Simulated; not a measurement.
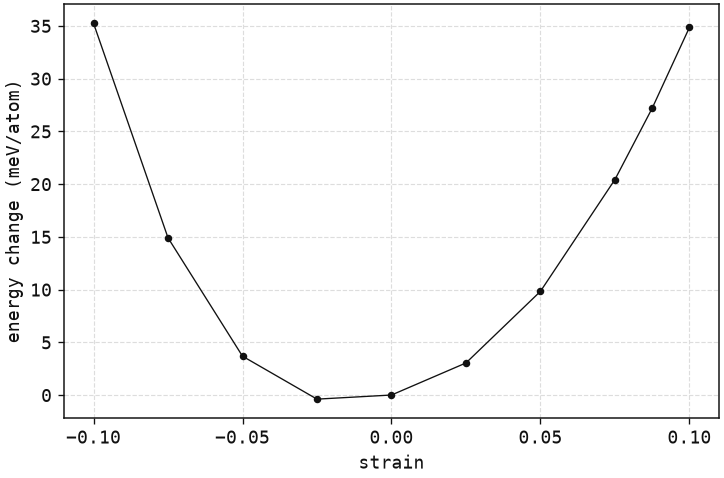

The plot gives the computed energy change against strain.

Computed with an electronic-structure code: homogeneous strain of a crystal along one Voigt pattern with engineering shear, fractional coordinates fixed, by plane-wave density functional theory with PAW datasets, free energies less that of the undisturbed cell, pressure positive in compression; scalar-relativistic. Level: r2SCAN, no spin polarisation.

**For which of these solids was it computed?**
A. Ta, Fm-3m (No. 225), 18.8 Å³/atom, strain pattern [1, 1, 0, 0, 0, 0]
B. Sn, Im-3m (No. 229), 27.2 Å³/atom, strain pattern [0, 0, 1, 0, 0, 0]
C. GaP, F-43m (No. 216), 20.2 Å³/atom, strain pattern [0, 1, 0, 0, 0, 0]

B, Sn: energy change from −0.39 meV/atom to 35.24 meV/atom. The others give: Ta, energy change from 0 meV/atom to 434 meV/atom; GaP, energy change from 0.00 meV/atom to 34.16 meV/atom.

For GaP, limits of the calculation: reference crystal is not relaxed.

For Sn, limits of the calculation: reference crystal is not relaxed.

For Ta, limits of the calculation: reference crystal is not relaxed.

Time and hardware: 30 of the runs behind this (r2SCAN single point) took 6.7 to 35 s of wall time each (median 19 s), on one thread of AMD EPYC (Zen 3) or Intel Xeon at 2.5 GHz (Skylake/Cascade Lake). The hosts were shared, and the program was a development build.
